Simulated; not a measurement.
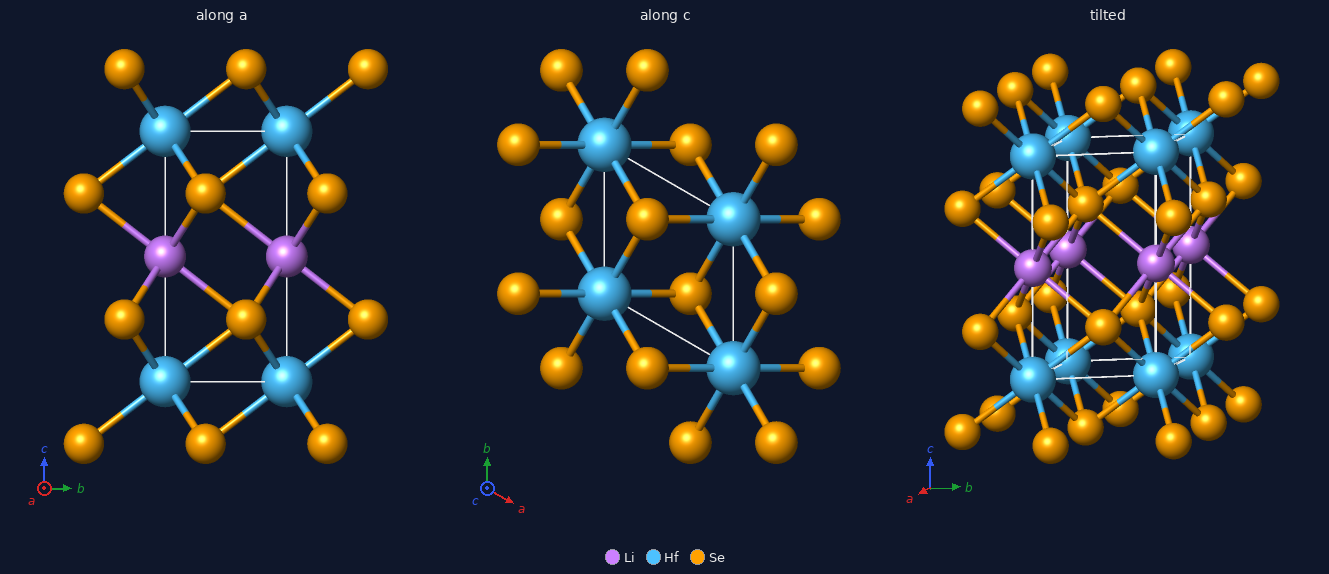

We look at a ball-and-stick model of the crystal along the a axis, along the c axis and slightly off an axis. The frame is the conventional unit cell; atoms at its boundary are shown with their periodic copies. Some atoms of the next cells are drawn as well.

The cell is given by a = 3.71 Å, b = 3.71 Å, c = 6.60 Å, α = 90.00°, β = 90.00°, γ = 120.00°.

The composition is LiHfSe$_{2}$.

Question: Give the space group.

Answer: P-3m1 (No. 164), with Li on 1b, Hf on 1a and Se on 2d.

Question: Which atoms are bonded to Li?

Answer: Each Li has six Se in an octahedral arrangement at about 2.7 Å. Some metal-metal contacts may not be counted.

Question: To which atoms is each Se bonded?

Answer: Each Se has three Li and three Hf in a distorted trigonal prismatic arrangement (about 2.7 Å to Li, 2.7 Å to Hf).

Question: What is the topology of the bonding, in broad terms?

Answer: With all bonds counted the structure is a three-dimensional framework. Leaving out the bonds to Li, what remains is HfSe2 layers parallel to (001).

Origin of the cell: a structure listed in the Materials Project. Earlier steps of the study may have refined or changed the cell and positions. The program was used for an electronic-structure calculation on it.

The r2SCAN single point behind this (4 atoms in its input) took 5.4 s of wall time on 2 threads (processor not recorded). The program was a development build.
